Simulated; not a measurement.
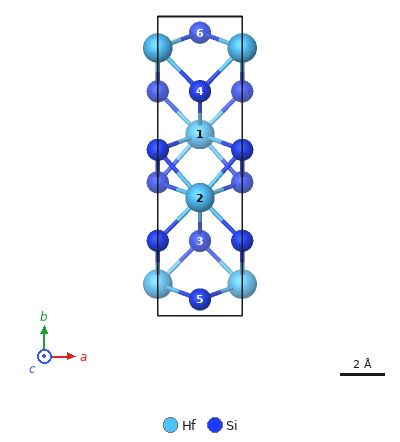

Figure 1. The structure as given in the input (ball-and-stick view of the cell 2 times as large as that of the calculation, set on its symmetry axes, along the c axis; atoms are numbered from 1 in the order of the input).

Run report: HfSi2, geometry relaxation (part 1 of 2)

The run: geometry relaxation of HfSi2 (Cmcm, 6 atoms in the cell). Method and program: DFT PBE, scalar-relativistic, plane waves, PAW, no spin polarisation.

The structure derives from a Materials Project entry. It belongs to a series of runs on one base structure; here: film's bulk on the substrate's plane, third vector and atoms relaxed. Figures and captions count atoms from 1; the log counts them from 0 in places.

## Input
```yaml
crystal:
  lattice:
    - [3.8679403904, 0.0, 0.0]
    - [0.0, 3.8679403904, 0.0]
    - [-1.9339701952, 0.0, 6.8530696612]
  atoms:
    - { symbol: Hf, position: [0.1054784004, 0.75, 0.2109568008] }
    - { symbol: Hf, position: [0.8945215996, 0.25, 0.7890431992] }
    - { symbol: Si, position: [0.7496862515, 0.75, 0.499372503] }
    - { symbol: Si, position: [0.2503137485, 0.25, 0.500627497] }
    - { symbol: Si, position: [0.5542396482, 0.25, 0.1084792965] }
    - { symbol: Si, position: [0.4457603518, 0.75, 0.8915207035] }
basis:
  ecutwfc: 420
kpoints:
  mp_grid: { grid: [9, 9, 5] }
hamiltonian:
  xc: pbe
scf:
  occupations: { method: gaussian, width: 0.1 }
output:
  forces: true
  stress: true
  eigenvalues: true
relax:
  adjacent_minimum: "off"
  f_tol: 0.01
  max_steps: 50
  cell: { fix: [a, b, gamma], stress_tol: 0.1 }
```

Run as:
```bash
dft run input.yaml --threads 4 --pin off --max-ram 8192MiB --backend cpu --events-out ev --progress --plain --runs-dir out
```

## What the program printed
```
Warning: crystal.symmetry: narrowed to the stabiliser of the k-point mesh — unitary ops 8 → 4; excluded 4 operations that carry a point of the 9×9×5 mesh (shift [0, 0, 0]) off the mesh (the run samples exactly the mesh kpoints.mp_grid names, as under crystal.symmetry.detect: false, and its converged state has the mesh's symmetry, not the crystal's; ε∞, the Born charges and the force constants of a linear response (`dielectric:` by the response, `phonons.method: dfpt`) are averaged over those of the crystal's operations that the state keeps within a tolerance, where `mesh_tensors`, `unaveraged_element` or `gamma_mean_max_change_ev_ang2` stands beside them; a row that `dielectric.field_direction` solves alone is averaged likewise, with nothing beside; a Γ-centred mesh of equal divisions is mapped onto itself by every operation and keeps the whole group, as does a half-shifted one under kpoints.further_shifts: images)
Engine: dft, aarch64-unknown-linux-gnu
Pseudopotentials: kind: paw
Pseudopotential: Hf, paw, valence charge 26, recommended cutoff 420 eV (normal), Hf.paw
Pseudopotential: Si, paw, valence charge 4, recommended cutoff 420 eV (normal), Si.paw
Functional definition: PBE
  parameter kappa = 0.804
  parameter beta = 0.06672455060314922
  exchange = pbe_x(kappa = kappa, mu = beta*pi^2/3)
  correlation = pbe_c(beta = beta)
Crystal: 6 atoms, lattice volume = 102.529 Å³
Basis set: ecut = 420 eV, 2029 PW (Γ), exchange–correlation on 54×54×96 points (8 copies of the dense FFT grid, shifted against one another)
Bands: 41, of which v1, the nominal top of the filled ones, is band 34 counted from 1 (33 counted from 0)
Symmetry: 4 space group operations
k-points: 115 of 405
Non-local potential: Hf, projectors of the file, l = 0: 3, l = 1: 2, l = 2: 2, l = 3: 3
Non-local potential: Si, projectors of the file, l = 0: 2, l = 1: 2, l = 2: 2
PAW form: soft (Blöchl's): semilocal exchange-correlation on the pseudo side does not see the compensation charge
PAW one-centre angular grid: Hf, 590 points (default); XC on 64 Gauss nodes
PAW one-centre angular grid: Si, 110 points (default); XC on 64 Gauss nodes
Initial density: superposition of atomic densities (neutral atoms: chi_scale 0, normalization atom), corrected by the library's trained network
Initial wavefunctions: pseudopotential atomic-orbital guess
Functional: x = pbe(κ = 0.804, μ = 0.2195149727645171), c = pbe(β = 0.06672455060314922)
SCF iter   1: F=—  HF=-33988.843137 eV  |F-HF|=—  |Δ(HF+E_count)|=         —  Δρ=2.86e-3  dr2=1.82e-2  ethr=1.77e-3  ⟨swp⟩=6.5  Hψ=18397  notcnv=0
preconditioner: auto → Kerker (q_TF=auto, 2.548 Å⁻¹)  [metal: Δε(μ)=0.012 eV  Ē_g=10.792 eV  σ=0.100 eV  W_gap=0.06  n_scr=30 (ndim 8)  ℏωp=26.4 eV  f_vac=0.000  D(μ)=1.87/eV (n_scr^D=8)]
SCF iter   2: F=—  HF=-33988.842565 eV  |F-HF|=—  |Δ(HF+E_count)|=   5.72e-4  Δρ=1.59e-3  dr2=6.26e-3  ethr=2.68e-5  ⟨swp⟩=2.0  Hψ=6272  notcnv=0  defer=1
SCF iter   3: F=—  HF=-33988.842436 eV  |F-HF|=—  |Δ(HF+E_count)|=   1.29e-4  Δρ=3.54e-4  dr2=2.27e-4  ethr=9.20e-6  ⟨swp⟩=2.0  Hψ=7512  notcnv=0  defer=1
SCF iter   4: F=—  HF=-33988.842123 eV  |F-HF|=—  |Δ(HF+E_count)|=   3.14e-4  Δρ=2.18e-4  dr2=7.93e-5  ethr=3.35e-7  ⟨swp⟩=2.0  Hψ=8449  notcnv=0  defer=1
SCF iter   5: F=—  HF=-33988.842116 eV  |F-HF|=—  |Δ(HF+E_count)|=   6.77e-6  Δρ=6.55e-5  dr2=1.72e-5  ethr=1.17e-7  ⟨swp⟩=3.0  Hψ=8602  notcnv=0  defer=1
SCF iter   6: F=—  HF=-33988.842112 eV  |F-HF|=—  |Δ(HF+E_count)|=   3.38e-6  Δρ=1.83e-5  dr2=1.15e-6  ethr=2.53e-8  ⟨swp⟩=2.1  Hψ=5521  notcnv=0  defer=1
SCF iter   7: F=—  HF=-33988.842113 eV  |F-HF|=—  |Δ(HF+E_count)|=   4.94e-8  Δρ=6.61e-6  dr2=1.45e-7  ethr=1.69e-9  ⟨swp⟩=2.0  Hψ=8413  notcnv=0  defer=1
SCF iter   8: F=-33988.842112 eV  HF=-33988.842112 eV  |F-HF|=2.62e-9  |Δ(HF+E_count)|=   3.16e-8  Δρ=1.61e-6  dr2=2.89e-9  ethr=1.47e-10  ⟨swp⟩=8.7  Hψ=18728  notcnv=0
SCF 1 converged in 8 iterations: F = -33988.842112 eV  dr2 = 2.89e-9
  greatest PAW one-centre occupation: 0.998 electrons in one spin orbital (limit 2), on the Hf atom at site 1 (counted from 0), in its partial waves of l = 0
relax step   1: F+E_penalty+E_count = -33988.84211247 eV  Δ(F+E_penalty+E_count) = +0.000e0 eV  max|allowed force component| = 7.573e-1 eV/Å  Δτ_max = 0.0000 Å  P = -5.032 GPa  Ω = 102.529 Å³  fix = [a, b, gamma]  reactions: a -10.312, b -10.716 GPa  (8 SCF iters, dr2 threshold 1.00e-7 eV, accepted)
Crystal: 6 atoms, lattice volume = 106.545 Å³
Basis set: ecut = 420 eV, 2105 PW (Γ), exchange–correlation on 54×54×96 points (8 copies of the dense FFT grid, shifted against one another)
Initial density: handed on by an earlier stage of this run
Initial wavefunctions: those handed on with the density
iter 1 solved again at ethr=1.21e-3 eV; its pass at ethr=3.10e-3 eV (dr2=8.25e-1 eV) is discarded
SCF iter   1: F=—  HF=-33988.895450 eV  |F-HF|=—  |Δ(HF+E_count)|=         —  Δρ=1.25e-2  dr2=8.37e-1  ethr=1.21e-3  ⟨swp⟩=1.0  Hψ=23853  notcnv=0
preconditioner: auto → Kerker (q_TF=auto, 2.532 Å⁻¹)  [metal: Δε(μ)=0.007 eV  Ē_g=10.744 eV  σ=0.100 eV  W_gap=0.04  n_scr=30 (ndim 8)  ℏωp=25.9 eV  f_vac=0.000  D(μ)=2.77/eV (n_scr^D=18)]
SCF iter   2: F=—  HF=-33988.815659 eV  |F-HF|=—  |Δ(HF+E_count)|=   7.98e-2  Δρ=6.95e-3  dr2=3.10e-1  ethr=1.21e-3  ⟨swp⟩=1.0  Hψ=4719  notcnv=0
SCF iter   3: F=—  HF=-33988.770713 eV  |F-HF|=—  |Δ(HF+E_count)|=   4.49e-2  Δρ=1.39e-3  dr2=5.87e-3  ethr=4.55e-4  ⟨swp⟩=2.5  Hψ=6361  notcnv=0  defer=4
SCF iter   4: F=—  HF=-33988.769147 eV  |F-HF|=—  |Δ(HF+E_count)|=   1.57e-3  Δρ=9.44e-4  dr2=1.34e-3  ethr=8.63e-6  ⟨swp⟩=2.0  Hψ=9496  notcnv=0  defer=5
SCF iter   5: F=—  HF=-33988.768188 eV  |F-HF|=—  |Δ(HF+E_count)|=   9.59e-4  Δρ=3.40e-4  dr2=1.33e-4  ethr=1.97e-6  ⟨swp⟩=2.0  Hψ=8225  notcnv=0  defer=5
SCF iter   6: F=—  HF=-33988.768125 eV  |F-HF|=—  |Δ(HF+E_count)|=   6.35e-5  Δρ=8.94e-5  dr2=1.92e-5  ethr=1.95e-7  ⟨swp⟩=2.0  Hψ=8445  notcnv=0  defer=5
SCF iter   7: F=—  HF=-33988.768121 eV  |F-HF|=—  |Δ(HF+E_count)|=   3.93e-6  Δρ=2.35e-5  dr2=9.57e-7  ethr=2.82e-8  ⟨swp⟩=2.4  Hψ=6571  notcnv=0  defer=5
SCF iter   8: F=-33988.768120 eV  HF=-33988.768121 eV  |F-HF|=1.35e-7  |Δ(HF+E_count)|=   1.55e-7  Δρ=6.92e-6  dr2=8.64e-8  ethr=8.82e-10  ⟨swp⟩=9.5  Hψ=22219  notcnv=0
SCF 2 converged in 8 iterations: F = -33988.768120 eV  dr2 = 8.64e-8
  greatest PAW one-centre occupation: 0.998 electrons in one spin orbital (limit 2), on the Hf atom at site 1 (counted from 0), in its partial waves of l = 3
relax step   2: F+E_penalty+E_count = -33988.76812046 eV  Δ(F+E_penalty+E_count) = +7.399e-2 eV  max|allowed force component| = 1.250e0 eV/Å  Δτ_max = 0.1170 Å  P = -9.315 GPa  Ω = 106.545 Å³  energy of the carried Pulay correction = -8.197e-4 eV  fix = [a, b, gamma]  (8 SCF iters, dr2 threshold 6.00e-7 eV, rejected (line search))
Crystal: 6 atoms, lattice volume = 104.514 Å³
Basis set: ecut = 420 eV, 2049 PW (Γ), exchange–correlation on 54×54×96 points (8 copies of the dense FFT grid, shifted against one another)
iter 1 solved again at ethr=4.94e-4 eV; its pass at ethr=3.10e-3 eV (dr2=3.36e-1 eV) is discarded
SCF iter   1: F=—  HF=-33988.970273 eV  |F-HF|=—  |Δ(HF+E_count)|=         —  Δρ=8.45e-3  dr2=3.35e-1  ethr=4.94e-4  ⟨swp⟩=1.0  Hψ=23133  notcnv=0
preconditioner: auto → Kerker (q_TF=auto, 2.540 Å⁻¹)  [metal: Δε(μ)=0.031 eV  Ē_g=10.757 eV  σ=0.100 eV  W_gap=0.17  n_scr=30 (ndim 8)  ℏωp=26.2 eV  f_vac=0.000  D(μ)=1.93/eV (n_scr^D=10)]
SCF iter   2: F=—  HF=-33988.936284 eV  |F-HF|=—  |Δ(HF+E_count)|=   3.40e-2  Δρ=4.77e-3  dr2=1.38e-1  ethr=4.92e-4  ⟨swp⟩=1.0  Hψ=4715  notcnv=0
SCF iter   3: F=—  HF=-33988.913605 eV  |F-HF|=—  |Δ(HF+E_count)|=   2.27e-2  Δρ=8.47e-4  dr2=1.65e-3  ethr=2.03e-4  ⟨swp⟩=2.0  Hψ=6330  notcnv=0
SCF iter   4: F=—  HF=-33988.913386 eV  |F-HF|=—  |Δ(HF+E_count)|=   2.19e-4  Δρ=5.92e-4  dr2=4.19e-4  ethr=2.43e-6  ⟨swp⟩=2.0  Hψ=9274  notcnv=0  defer=1
SCF iter   5: F=—  HF=-33988.912913 eV  |F-HF|=—  |Δ(HF+E_count)|=   4.73e-4  Δρ=2.33e-4  dr2=7.23e-5  ethr=6.17e-7  ⟨swp⟩=2.0  Hψ=8518  notcnv=0  defer=1
SCF iter   6: F=—  HF=-33988.912906 eV  |F-HF|=—  |Δ(HF+E_count)|=   7.48e-6  Δρ=4.98e-5  dr2=3.81e-6  ethr=1.06e-7  ⟨swp⟩=3.0  Hψ=9126  notcnv=0  defer=1
SCF iter   7: F=—  HF=-33988.912907 eV  |F-HF|=—  |Δ(HF+E_count)|=   1.60e-6  Δρ=1.52e-5  dr2=2.76e-7  ethr=5.61e-9  ⟨swp⟩=2.0  Hψ=8513  notcnv=0  defer=1
SCF iter   8: F=—  HF=-33988.912908 eV  |F-HF|=—  |Δ(HF+E_count)|=   1.99e-8  Δρ=3.85e-6  dr2=1.93e-8  ethr=4.06e-10  ⟨swp⟩=2.0  Hψ=8464  notcnv=0  defer=1
SCF iter   9: F=—  HF=-33988.912908 eV  |F-HF|=—  |Δ(HF+E_count)|=   2.34e-9  Δρ=1.04e-6  dr2=1.65e-9  ethr=2.85e-11  ⟨swp⟩=2.0  Hψ=8475  notcnv=0  defer=1
SCF iter  10: F=-33988.912908 eV  HF=-33988.912908 eV  |F-HF|=1.46e-11  |Δ(HF+E_count)|=  5.46e-10  Δρ=3.49e-7  dr2=1.24e-10  ethr=1.00e-12  ⟨swp⟩=8.2  Hψ=20264  notcnv=0
SCF 3 converged in 10 iterations: F = -33988.912908 eV  dr2 = 1.24e-10
relax step   3: F+E_penalty+E_count = -33988.91290752 eV  Δ(F+E_penalty+E_count) = -7.080e-2 eV  max|allowed force component| = 1.147e-1 eV/Å  Δτ_max = 0.0365 Å  P = -7.735 GPa  Ω = 104.514 Å³  energy of the carried Pulay correction = -4.091e-4 eV  fix = [a, b, gamma]  reactions: a -11.405, b -12.072 GPa  (10 SCF iters, accepted)
Crystal: 6 atoms, lattice volume = 104.382 Å³
iter 1 solved again at ethr=1.58e-6 eV; its pass at ethr=3.10e-3 eV (dr2=1.07e-3 eV) is discarded
SCF iter   1: F=—  HF=-33988.915088 eV  |F-HF|=—  |Δ(HF+E_count)|=         —  Δρ=7.89e-4  dr2=1.12e-3  ethr=1.58e-6  ⟨swp⟩=2.1  Hψ=19301  notcnv=0
preconditioner: auto → Kerker (q_TF=auto, 2.540 Å⁻¹)  [metal: Δε(μ)=0.011 eV  Ē_g=10.753 eV  σ=0.100 eV  W_gap=0.06  n_scr=30 (ndim 8)  ℏωp=26.2 eV  f_vac=0.000  D(μ)=2.13/eV (n_scr^D=14)]
SCF iter   2: F=—  HF=-33988.914878 eV  |F-HF|=—  |Δ(HF+E_count)|=   2.10e-4  Δρ=4.75e-4  dr2=3.84e-4  ethr=1.58e-6  ⟨swp⟩=1.4  Hψ=4908  notcnv=0
SCF iter   3: F=—  HF=-33988.914797 eV  |F-HF|=—  |Δ(HF+E_count)|=   8.12e-5  Δρ=9.43e-5  dr2=8.87e-6  ethr=5.65e-7  ⟨swp⟩=2.0  Hψ=7706  notcnv=0
SCF iter   4: F=—  HF=-33988.914782 eV  |F-HF|=—  |Δ(HF+E_count)|=   1.50e-5  Δρ=5.60e-5  dr2=3.84e-6  ethr=1.30e-8  ⟨swp⟩=2.0  Hψ=8654  notcnv=0
SCF iter   5: F=-33988.914781 eV  HF=-33988.914781 eV  |F-HF|=1.14e-7  |Δ(HF+E_count)|=   7.31e-7  Δρ=1.29e-5  dr2=2.27e-7  ethr=8.82e-10  ⟨swp⟩=3.8  Hψ=20317  notcnv=0
SCF 4 converged in 5 iterations: F = -33988.914781 eV  dr2 = 2.27e-7
relax step   4: F+E_penalty+E_count = -33988.91478091 eV  Δ(F+E_penalty+E_count) = -1.873e-3 eV  max|allowed force component| = 1.958e-2 eV/Å  Δτ_max = 0.0178 Å  P = -7.784 GPa  Ω = 104.382 Å³  energy of the carried Pulay correction = -3.822e-4 eV  fix = [a, b, gamma]  reactions: a -11.228, b -12.292 GPa  (5 SCF iters, dr2 threshold 6.00e-7 eV, accepted)
Crystal: 6 atoms, lattice volume = 104.541 Å³
iter 1 solved again at ethr=8.99e-7 eV; its pass at ethr=3.10e-3 eV (dr2=6.11e-4 eV) is discarded
SCF iter   1: F=—  HF=-33988.914953 eV  |F-HF|=—  |Δ(HF+E_count)|=         —  Δρ=3.68e-4  dr2=6.22e-4  ethr=8.99e-7  ⟨swp⟩=2.1  Hψ=21029  notcnv=0
preconditioner: auto → Kerker (q_TF=auto, 2.540 Å⁻¹)  [metal: Δε(μ)=0.015 eV  Ē_g=10.751 eV  σ=0.100 eV  W_gap=0.08  n_scr=30 (ndim 8)  ℏωp=26.2 eV  f_vac=0.000  D(μ)=2.15/eV (n_scr^D=14)]
SCF iter   2: F=—  HF=-33988.914895 eV  |F-HF|=—  |Δ(HF+E_count)|=   5.78e-5  Δρ=2.03e-4  dr2=2.32e-4  ethr=8.99e-7  ⟨swp⟩=1.0  Hψ=4720  notcnv=0
SCF iter   3: F=—  HF=-33988.914856 eV  |F-HF|=—  |Δ(HF+E_count)|=   3.83e-5  Δρ=3.87e-5  dr2=5.74e-6  ethr=3.41e-7  ⟨swp⟩=2.0  Hψ=5498  notcnv=0
SCF iter   4: F=—  HF=-33988.914857 eV  |F-HF|=—  |Δ(HF+E_count)|=   7.36e-7  Δρ=2.87e-5  dr2=1.56e-6  ethr=8.44e-9  ⟨swp⟩=2.0  Hψ=8642  notcnv=0
SCF iter   5: F=—  HF=-33988.914856 eV  |F-HF|=—  |Δ(HF+E_count)|=   8.61e-7  Δρ=1.20e-5  dr2=1.65e-7  ethr=2.29e-9  ⟨swp⟩=2.0  Hψ=7898  notcnv=0
SCF iter   6: F=-33988.914856 eV  HF=-33988.914856 eV  |F-HF|=2.33e-8  |Δ(HF+E_count)|=   2.94e-8  Δρ=3.16e-6  dr2=2.72e-8  ethr=1.05e-10  ⟨swp⟩=4.9  Hψ=18486  notcnv=0
SCF 5 converged in 6 iterations: F = -33988.914856 eV  dr2 = 2.72e-8
relax step   5: F+E_penalty+E_count = -33988.91485621 eV  Δ(F+E_penalty+E_count) = -7.530e-5 eV  max|allowed force component| = 8.378e-3 eV/Å  Δτ_max = 0.0028 Å  P = -7.913 GPa  Ω = 104.541 Å³  energy of the carried Pulay correction = -4.146e-4 eV  fix = [a, b, gamma]  reactions: a -11.325, b -12.368 GPa  (6 SCF iters, dr2 threshold 7.16e-8 eV, accepted)
Basis set: ecut = 420 eV, 2049 PW (Γ), exchange–correlation on 54×54×100 points (8 copies of the dense FFT grid, shifted against one another)
Initial wavefunctions: pseudopotential atomic-orbital guess (no wavefunctions were taken with the density)
iter 1 solved again at ethr=1.51e-7 eV; its pass at ethr=3.10e-3 eV (dr2=1.03e-4 eV) is discarded
SCF iter   1: F=—  HF=-33988.915349 eV  |F-HF|=—  |Δ(HF+E_count)|=         —  Δρ=2.36e-5  dr2=1.02e-7  ethr=1.51e-7  ⟨swp⟩=3.0  Hψ=29448  notcnv=0
preconditioner: auto → Kerker (q_TF=auto, 2.540 Å⁻¹)  [metal: Δε(μ)=0.013 eV  Ē_g=10.751 eV  σ=0.100 eV  W_gap=0.07  n_scr=30 (ndim 8)  ℏωp=26.2 eV  f_vac=0.000  D(μ)=2.16/eV (n_scr^D=14)]
SCF iter   2: F=—  HF=-33988.915326 eV  |F-HF|=—  |Δ(HF+E_count)|=   2.22e-5  Δρ=1.36e-5  dr2=6.02e-8  ethr=1.50e-10  ⟨swp⟩=2.5  Hψ=9530  notcnv=0
SCF iter   3: F=—  HF=-33988.915327 eV  |F-HF|=—  |Δ(HF+E_count)|=   5.29e-8  Δρ=8.41e-6  dr2=1.68e-8  ethr=8.85e-11  ⟨swp⟩=2.0  Hψ=8351  notcnv=0
SCF iter   4: F=—  HF=-33988.915327 eV  |F-HF|=—  |Δ(HF+E_count)|=   5.42e-8  Δρ=9.39e-7  dr2=1.12e-9  ethr=2.47e-11  ⟨swp⟩=3.0  Hψ=8816  notcnv=0
SCF iter   5: F=-33988.915327 eV  HF=-33988.915327 eV  |F-HF|=5.82e-11  |Δ(HF+E_count)|=  2.84e-10  Δρ=2.32e-7  dr2=1.26e-10  ethr=1.00e-12  ⟨swp⟩=2.8  Hψ=18768  notcnv=0
SCF 6 converged in 5 iterations: F = -33988.915327 eV  dr2 = 1.26e-10
relax step   6: F+E_penalty+E_count = -33988.91532661 eV  Δ(F+E_penalty+E_count) = -4.704e-4 eV  max|allowed force component| = 8.631e-3 eV/Å  Δτ_max = 0.0000 Å  P = -7.909 GPa  Ω = 104.541 Å³  fix = [a, b, gamma]  reactions: a -11.322, b -12.367 GPa  stress off target by 3.83e-2 GPa on what of the cell is left free  SCF on the basis re-selected at this cell (its energy is not comparable with the rows above)  (5 SCF iters)
```

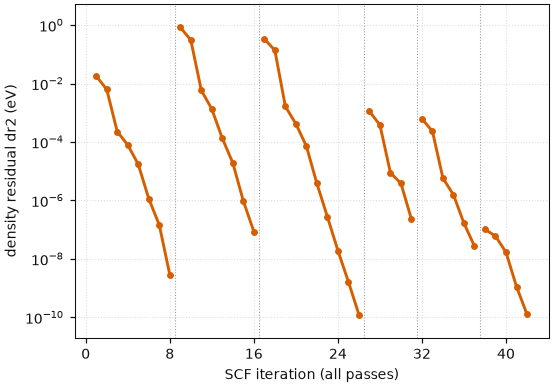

Figure 2. Convergence of the self-consistent field: density residual dr2 against the SCF iteration. The dotted lines part the SCF passes of the relaxation: geometry steps, rejected trials and re-solves on a re-selected basis. The 6 passes take 5 to 10 iterations each, 42 in all.

The PBE cell relaxation behind this (6 atoms in its input) took 52 s on 4 threads of Arm Neoverse V1, with a peak memory of 0.69 GiB. The host was shared, and the program was a development build.
